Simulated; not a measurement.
Consider HgPt.

Input file:

```
crystal:
  lattice:
    - [2.971, 0.0, 0.0]
    - [0.0, 2.971, 0.0]
    - [0.0, 0.0, 3.825]
  atoms:
    - { symbol: Hg, position: [0.0, 0.0, 0.0] }
    - { symbol: Pt, position: [0.5, 0.5, 0.5] }
basis:
  ecutwfc: 500
kpoints:
  mp_grid: { grid: [14, 14, 12] }
hamiltonian:
  xc: r2scan
scf:
  occupations: { method: gaussian, width: 0.1 }
output:
  forces: true
  stress: true
  eigenvalues: true
  populations: true
  write_density: true
  write_potential: true
  elf: true
  volumetric_format: npy
```

Launched as:

```sh
dft run input.yaml --threads 1 --pin off --max-ram 2560MiB --backend cpu --events-out ev --progress --plain --runs-dir out
```

Below, planes, directions and counts refer to the conventional cell (a = 2.97 Å, b = 2.97 Å, c = 3.83 Å, α = 90.00°, β = 90.00°, γ = 90.00°).

Space group P4/mmm; computed pressure about 8 GPa in this cell.

All numbers below come from an electronic-structure code, DFT r2SCAN, scalar-relativistic, plane waves, PAW.

Predict the valence pseudo-density and electron localisation function between the atoms.

Hg–Pt (2.84 Å): ρ at the midpoint is about 0.31 e/Å³; the ELF is about 0.20 at the midpoint (no localised pair shows between them).

Does the calculation make it a metal, or give it a gap?

It has no gap at the Fermi level in this calculation.

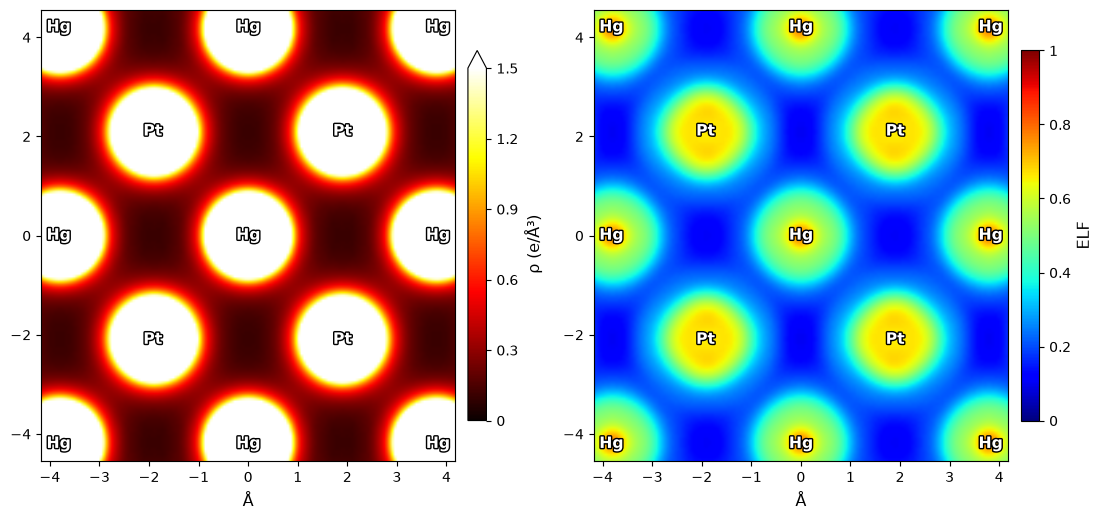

Computed valence pseudo-density and electron localisation function on the (11̄0) plane of the conventional cell, in this order. 

Cost: the r2SCAN single point behind this (2 atoms in its input) took 28 s on one thread of Arm Neoverse V1, with a peak memory of 0.51 GiB. The host was shared with other jobs. The program was a development build.
